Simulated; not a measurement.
La2O3: phonon calculation (part 1 of 3)

System: La2O3 (5 atoms in the cell).
Method: DFT PBEsol, scalar-relativistic, plane waves, PAW, no spin polarisation.

The structure derives from an entry of the Crystallography Open Database. It belongs to a series of runs on one base structure; here: phonons by finite displacements.

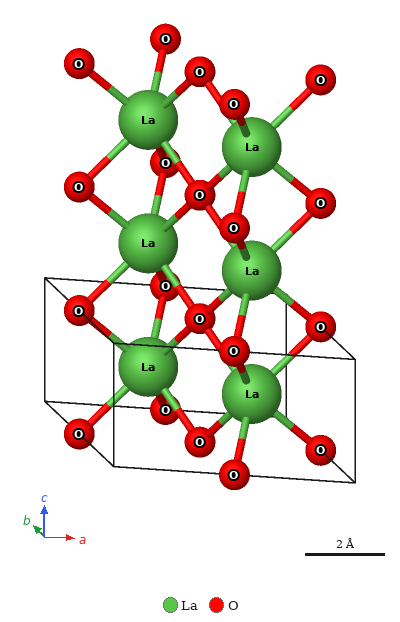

Figure 1. The structure as given in the input (ball-and-stick view of the cell of the calculation, repeated 1 × 1 × 3, seen slightly off an axis). Near neighbours in the crystal (not all of them lie inside the picture): La has 6 O at 2.44 Å; O has 4 La at 2.44 Å.

The input
```yaml
crystal:
  lattice:
    - [6.3018652629, 0.0, 0.0]
    - [-3.1509326314, 5.4575754089, 0.0]
    - [0.0, 0.0, 3.2522307029]
  atoms:
    - { symbol: La, position: [0.3333333333, 0.6666666667, 0.4999527914] }
    - { symbol: La, position: [0.6666666667, 0.3333333333, 0.5000472086] }
    - { symbol: O, position: [0.5, 0.5, 0.0] }
    - { symbol: O, position: [0.5, 0.0, 0.0] }
    - { symbol: O, position: [0.0, 0.5, 0.0] }
basis:
  ecutwfc: 420
  ecutrho_ratio: 4
kpoints:
  mp_grid: { grid: [4, 4, 9] }
hamiltonian:
  xc: pbesol
scf:
  occupations: { method: gaussian, width: 0.05 }
output: {}
phonons:
  method: fd
  supercell: [2, 2, 3]
  qpath:
    path:
      - [[0.0, 0.0, 0.0], [0.5, 0.0, 0.0], [0.33333333, 0.33333333, 0.0], [0.0, 0.0, 0.0], [0.0, 0.0, 0.5], [0.5, 0.0, 0.5], [0.33333333, 0.33333333, 0.5], [0.0, 0.0, 0.5]]
      - [[0.5, 0.0, 0.5], [0.5, 0.0, 0.0]]
      - [[0.33333333, 0.33333333, 0.5], [0.33333333, 0.33333333, 0.0]]
    npoints: 6
  temperatures: { t_min: 0, t_max: 1000, t_step: 100 }
```

Hardware: 4 threads of Intel Xeon @ 2.50GHz (Skylake/Cascade Lake), 64 GiB of memory available, shared host.

Launched with:
```bash
dft run input.yaml --threads 4 --pin off --max-ram 8192MiB --backend cpu --events-out ev --progress --plain --runs-dir out
```

The program's output
```
Warning: phonons: the dynamical matrix that this run interpolates holds no multipole term above the dipole-dipole one, and a site of this crystal is no centre of inversion, so its interpolated transverse optical and acoustic branches and sound speeds can stay off near Gamma, and the density of states and the thermodynamics with them. What a run solves at a wave vector of phonons.qpoints, Gamma apart, where the deck admits one, is free of this, and under fd what a larger phonons.supercell samples
Engine: dft, x86_64-unknown-linux-gnu
Pseudopotentials: kind: paw
Pseudopotential: La, paw, valence charge 11, recommended cutoff 420 eV (normal), La.paw
Pseudopotential: O, paw, valence charge 6, recommended cutoff 420 eV (normal), O.paw
Functional definition: PBEsol
  exchange = pbesol_x
  correlation = pbesol_c
Crystal: 60 atoms, lattice volume = 1342.244 Å³
Basis set: ecut = 420 eV, 26241 PW (Γ), exchange–correlation on 180×180×144 points (8 copies of the dense FFT grid, shifted against one another)
Bands: 269, of which v1, the nominal top of the filled ones, is band 240 counted from 1 (239 counted from 0)
Symmetry: 144 space group operations
k-points: 4 of 12
Non-local potential: La, projectors of the file, l = 0: 3, l = 1: 2, l = 2: 2, l = 3: 3
Non-local potential: O, projectors of the file, l = 0: 2, l = 1: 2, l = 2: 1
PAW form: soft (Blöchl's): semilocal exchange-correlation on the pseudo side does not see the compensation charge
PAW frozen core: La, regenerated for the run's functional, and the local potential with it (the file was generated under x = pbe(κ = 0.804, μ = 0.2195149727645171), c = pbe(β = 0.06672455060314922))
PAW frozen core: O, regenerated for the run's functional, and the local potential with it (the file was generated under x = pbe(κ = 0.804, μ = 0.2195149727645171), c = pbe(β = 0.06672455060314922))
PAW one-centre angular grid: La, 590 points (default); XC on 64 Gauss nodes
PAW one-centre angular grid: O, 110 points (default); XC on 64 Gauss nodes
Initial density: handed on by an earlier stage of this run
Initial wavefunctions: those handed on with the density
Functional: x = pbesol(κ = 0.804, μ = 0.12345679012345678), c = pbesol(β = 0.046)
SCF iter   1: F=—  HF=-168161.757909 eV  |F-HF|=—  |Δ(HF+E_count)|=         —  Δρ=5.34e-8  dr2=4.96e-11  ethr=1.00e-12  ⟨swp⟩=3.0  Hψ=2859  notcnv=0
preconditioner: auto → Resta (q_TF=auto, 2.299 Å⁻¹)  ε∞=4.1  [insulator: Δε(μ)=1.463 eV  Ē_g=11.909 eV  σ=0.050 eV  W_gap=1.00  n_scr=276 (ndim 8)  ℏωp=21.1 eV  f_vac=0.250  D(μ)=0.00/eV (n_scr^D=0)  ε∞_Penn≈4.1]
SCF iter   2: F=-168161.757909 eV  HF=-168161.757909 eV  |F-HF|=2.62e-10  |Δ(HF+E_count)|=  3.49e-10  Δρ=3.45e-8  dr2=2.37e-11  ethr=1.00e-12  ⟨swp⟩=4.0  Hψ=3087  notcnv=0
SCF 1 converged in 2 iterations: F = -168161.757909 eV  dr2 = 2.37e-11
  greatest PAW one-centre occupation: 0.973 electrons in one spin orbital (limit 2), on the La atom at site 56 (counted from 0), in its partial waves of l = 0
Crystal: 5 atoms, lattice volume = 111.854 Å³
Basis set: ecut = 420 eV, 2183 PW (Γ), exchange–correlation on 90×90×48 points (8 copies of the dense FFT grid, shifted against one another)
Bands: 25, of which v1, the nominal top of the filled ones, is band 20 counted from 1 (19 counted from 0)
Symmetry: 12 space group operations
k-points: 24 of 144
Initial density: read from a saved state, or passed on in memory by an earlier SCF of this step, an earlier step, the calling program or the single point that the run made first
Initial wavefunctions: pseudopotential atomic-orbital guess
iter 1 solved again at ethr=1.12e-7 eV; its pass at ethr=3.10e-3 eV (dr2=4.49e-5 eV) is discarded
SCF iter   1: F=—  HF=-14013.479829 eV  |F-HF|=—  |Δ(HF+E_count)|=         —  Δρ=7.75e-7  dr2=3.94e-10  ethr=1.12e-7  ⟨swp⟩=5.0  Hψ=5033  notcnv=0
eigensolver tolerance schedule: the retry pair's looser diagonalisation over-reported the residual by 114162.26 of it (diagonalisation noise at an unbounded share of the residual, at the tolerance the schedule requests for it); recorded, not acted on — ethr = c·dr2/N_el stays at c = 1.0e-1
preconditioner: auto → Resta (q_TF=auto, 2.299 Å⁻¹)  ε∞=3.9  [insulator: Δε(μ)=1.463 eV  Ē_g=12.278 eV  σ=0.050 eV  W_gap=1.00  n_scr=26 (ndim 8)  ℏωp=21.1 eV  f_vac=0.250  D(μ)=0.00/eV (n_scr^D=0)  ε∞_Penn≈3.9]
SCF iter   2: F=-14013.479826 eV  HF=-14013.479826 eV  |F-HF|=4.73e-10  |Δ(HF+E_count)|=   3.14e-6  Δρ=7.86e-7  dr2=5.68e-10  ethr=1.00e-12  ⟨swp⟩=9.8  Hψ=2985  notcnv=0
SCF 2 converged in 2 iterations: F = -14013.479826 eV  dr2 = 5.68e-10
[... from here on the iterations of each SCF are left out, up to the last one ...]
k-points: 47 of 144 (irreducible under 2 space group operations, time reversal used)
eigensolver tolerance schedule: the retry pair's looser diagonalisation over-reported the residual by 946871.27 of it (diagonalisation noise at an unbounded share of the residual, at the tolerance the schedule requests for it); recorded, not acted on — ethr = c·dr2/N_el stays at c = 1.0e-1
preconditioner: auto → Resta (q_TF=auto, 2.299 Å⁻¹)  ε∞=3.9  [insulator: Δε(μ)=1.463 eV  Ē_g=12.281 eV  n_scr=26 (ndim 8)  ℏωp=21.1 eV  f_vac=0.250  ε∞_Penn≈3.9]
SCF 3 converged in 5 iterations: F = -14013.479826 eV  dr2 = 1.05e-11
NSCF: frozen V_eff on 5 k-points
DFPT response loops at Γ: preconditioner auto → none (the input reference at scf.mixing.eps_inf says where Resta's filter doesn't serve); β = 0.50; Broyden in place of MSR1
Symmetry: 2 space group operations
k-points: 6 of 12 (time reversal used)
preconditioner: auto → Resta (q_TF=auto, 2.299 Å⁻¹)  ε∞=4.1  [insulator: Δε(μ)=1.463 eV  Ē_g=11.910 eV  σ=0.050 eV  W_gap=1.00  n_scr=276 (ndim 8)  ℏωp=21.1 eV  f_vac=0.250  D(μ)=0.00/eV (n_scr^D=0)  ε∞_Penn≈4.1]
SCF 4 converged in 10 iterations: F = -168161.757872 eV  dr2 = 5.30e-12
SCF 5 converged in 5 iterations: F = -168161.757871 eV  dr2 = 5.71e-12
SCF 6 converged in 9 iterations: F = -168161.757891 eV  dr2 = 2.57e-12
  greatest PAW one-centre occupation: 0.973 electrons in one spin orbital (limit 2), on the La atom at site 0 (counted from 0), in its partial waves of l = 0
Symmetry: 1 space group operations
k-points: 8 of 12 (time reversal used)
Initial wavefunctions: pseudopotential atomic-orbital guess (no wavefunctions were taken with the density)
iter 1 solved again at ethr=9.74e-8 eV; its pass at ethr=3.10e-3 eV (dr2=4.67e-4 eV) is discarded
SCF iter   1: F=—  HF=-168161.759127 eV  |F-HF|=—  |Δ(HF+E_count)|=         —  Δρ=3.15e-5  dr2=9.43e-6  ethr=9.74e-8  ⟨swp⟩=6.5  Hψ=16387  notcnv=0  defer=6
preconditioner: auto → Resta (q_TF=auto, 2.299 Å⁻¹)  ε∞=4.1  [insulator: Δε(μ)=1.463 eV  Ē_g=11.911 eV  σ=0.050 eV  W_gap=1.00  n_scr=276 (ndim 8)  ℏωp=21.1 eV  f_vac=0.250  D(μ)=0.00/eV (n_scr^D=0)  ε∞_Penn≈4.1]
SCF iter   2: F=—  HF=-168161.757891 eV  |F-HF|=—  |Δ(HF+E_count)|=   1.24e-3  Δρ=1.57e-5  dr2=2.45e-6  ethr=1.97e-9  ⟨swp⟩=2.1  Hψ=3557  notcnv=0
SCF iter   3: F=—  HF=-168161.757891 eV  |F-HF|=—  |Δ(HF+E_count)|=   2.10e-7  Δρ=7.23e-6  dr2=6.72e-7  ethr=5.11e-10  ⟨swp⟩=2.0  Hψ=3849  notcnv=0
SCF iter   4: F=—  HF=-168161.757891 eV  |F-HF|=—  |Δ(HF+E_count)|=   1.06e-7  Δρ=2.33e-6  dr2=8.48e-8  ethr=1.40e-10  ⟨swp⟩=2.0  Hψ=3771  notcnv=0
SCF iter   5: F=—  HF=-168161.757891 eV  |F-HF|=—  |Δ(HF+E_count)|=   2.36e-9  Δρ=5.24e-7  dr2=8.16e-9  ethr=1.77e-11  ⟨swp⟩=2.0  Hψ=3272  notcnv=0
SCF iter   6: F=—  HF=-168161.757891 eV  |F-HF|=—  |Δ(HF+E_count)|=   5.06e-9  Δρ=2.29e-7  dr2=1.12e-9  ethr=1.70e-12  ⟨swp⟩=2.0  Hψ=3844  notcnv=0
SCF iter   7: F=—  HF=-168161.757891 eV  |F-HF|=—  |Δ(HF+E_count)|=   1.02e-9  Δρ=2.73e-7  dr2=9.30e-10  ethr=1.00e-12  ⟨swp⟩=2.0  Hψ=2990  notcnv=0
SCF iter   8: F=—  HF=-168161.757891 eV  |F-HF|=—  |Δ(HF+E_count)|=    0.00e0  Δρ=4.28e-8  dr2=3.63e-11  ethr=1.00e-12  ⟨swp⟩=2.0  Hψ=2588  notcnv=0
SCF iter   9: F=-168161.757891 eV  HF=-168161.757891 eV  |F-HF|=2.91e-11  |Δ(HF+E_count)|=  1.16e-10  Δρ=1.72e-8  dr2=5.57e-12  ethr=1.00e-12  ⟨swp⟩=6.0  Hψ=10458  notcnv=0
SCF 7 converged in 9 iterations: F = -168161.757891 eV  dr2 = 5.57e-12
SCF converged after 2 iterations
Free energy (F): -168161.757909 eV
Harris-Foulkes:  -168161.757909 eV  (|F-HF|=2.62e-10)
Internal energy: -168161.757909 eV  (E = F + TS)
E sigma→0 (E₀):  -168161.757909 eV
Fermi energy:    6.737907 eV
--- Per-component energies (eV) ---
  E_band       = -2088.205655
  E_kinetic    = 10934.136075
  E_local      = -33445.685484  (includes V_loc(G=0)·N_el)
  E_nonlocal   = 4089.905120
  E_hartree    = 13064.933936
  E_xc         = -5973.679403
  E_vxc        = -6937.570257  (∫ρ·V_xc dr)
  E_paw        = -133384.044118  (= ΣΔE_a)
  E_vpaw       = -2858.945340  (= ΣTr[D̂ρ^β])
  E_aug_tail   = 0.086531  (compensation charges beyond the density's cutoff)
  E_ewald      = -23452.749157
  E_core_change = 5.338592  (= ΣΔE_core)
  E_smearing   = -0.000000  (= −TS)
  E_closure    = 0.000000  (closes the sum)
  Σ components = -168161.757909   (vs F -168161.757909, Δ=0.00e0)
--- Forces (eV/Å), atoms counted from 1 ---
  atom   1  La     0.00000000    -0.00000000     0.00040987
  atom   2  La    -0.00000000     0.00000000    -0.00040987
  atom   3  O     -0.00000000     0.00000000     0.00000000
  atom   4  O     -0.00000000    -0.00000000    -0.00000000
  atom   5  O     -0.00000000     0.00000000    -0.00000000
  atom   6  La     0.00000000    -0.00000000     0.00040987
  atom   7  La    -0.00000000     0.00000000    -0.00040987
  atom   8  O     -0.00000000    -0.00000000    -0.00000000
  atom   9  O      0.00000000    -0.00000000    -0.00000000
  atom  10  O     -0.00000000     0.00000000     0.00000000
  atom  11  La     0.00000000    -0.00000000     0.00040987
  atom  12  La     0.00000000     0.00000000    -0.00040987
  atom  13  O     -0.00000000    -0.00000000    -0.00000000
  atom  14  O     -0.00000000     0.00000000    -0.00000000
  atom  15  O      0.00000000    -0.00000000     0.00000000
  atom  16  La    -0.00000000    -0.00000000     0.00040987
  atom  17  La    -0.00000000     0.00000000    -0.00040987
  atom  18  O      0.00000000    -0.00000000     0.00000000
  atom  19  O     -0.00000000     0.00000000    -0.00000000
  atom  20  O     -0.00000000     0.00000000    -0.00000000
  atom  21  La     0.00000000    -0.00000000     0.00040987
  atom  22  La     0.00000000     0.00000000    -0.00040987
  atom  23  O      0.00000000     0.00000000     0.00000000
  atom  24  O      0.00000000     0.00000000     0.00000000
  atom  25  O      0.00000000     0.00000000    -0.00000000
  atom  26  La     0.00000000     0.00000000     0.00040987
  atom  27  La    -0.00000000     0.00000000    -0.00040987
  atom  28  O      0.00000000     0.00000000    -0.00000000
  atom  29  O     -0.00000000     0.00000000    -0.00000000
  atom  30  O     -0.00000000    -0.00000000    -0.00000000
  atom  31  La     0.00000000    -0.00000000     0.00040987
  atom  32  La    -0.00000000     0.00000000    -0.00040987
  atom  33  O      0.00000000    -0.00000000    -0.00000000
  atom  34  O      0.00000000    -0.00000000    -0.00000000
  atom  35  O     -0.00000000    -0.00000000    -0.00000000
  atom  36  La     0.00000000    -0.00000000     0.00040987
  atom  37  La    -0.00000000     0.00000000    -0.00040987
  atom  38  O      0.00000000    -0.00000000     0.00000000
  atom  39  O      0.00000000     0.00000000    -0.00000000
  atom  40  O     -0.00000000    -0.00000000    -0.00000000
  atom  41  La     0.00000000    -0.00000000     0.00040987
  atom  42  La    -0.00000000     0.00000000    -0.00040987
  atom  43  O      0.00000000    -0.00000000    -0.00000000
  atom  44  O      0.00000000     0.00000000     0.00000000
  atom  45  O      0.00000000    -0.00000000    -0.00000000
  atom  46  La     0.00000000    -0.00000000     0.00040987
  atom  47  La    -0.00000000     0.00000000    -0.00040987
  atom  48  O      0.00000000    -0.00000000     0.00000000
  atom  49  O     -0.00000000     0.00000000     0.00000000
  atom  50  O      0.00000000     0.00000000     0.00000000
  atom  51  La     0.00000000     0.00000000     0.00040987
  atom  52  La    -0.00000000     0.00000000    -0.00040987
  atom  53  O     -0.00000000    -0.00000000    -0.00000000
  atom  54  O      0.00000000     0.00000000     0.00000000
  atom  55  O      0.00000000    -0.00000000    -0.00000000
  atom  56  La    -0.00000000    -0.00000000     0.00040987
  atom  57  La    -0.00000000     0.00000000    -0.00040987
  atom  58  O      0.00000000     0.00000000    -0.00000000
  atom  59  O     -0.00000000     0.00000000    -0.00000000
  atom  60  O     -0.00000000    -0.00000000    -0.00000000
  max |Σ_I F_I| component: 1.08e-18 eV/Å
--- Band table (eV) ---
```

Timing: the PBEsol phonon run behind this took 6.9 min (wall time) on 4 threads of Intel Xeon Platinum 8259CL (Skylake/Cascade Lake). The machine was shared with other jobs. The program was a development build.
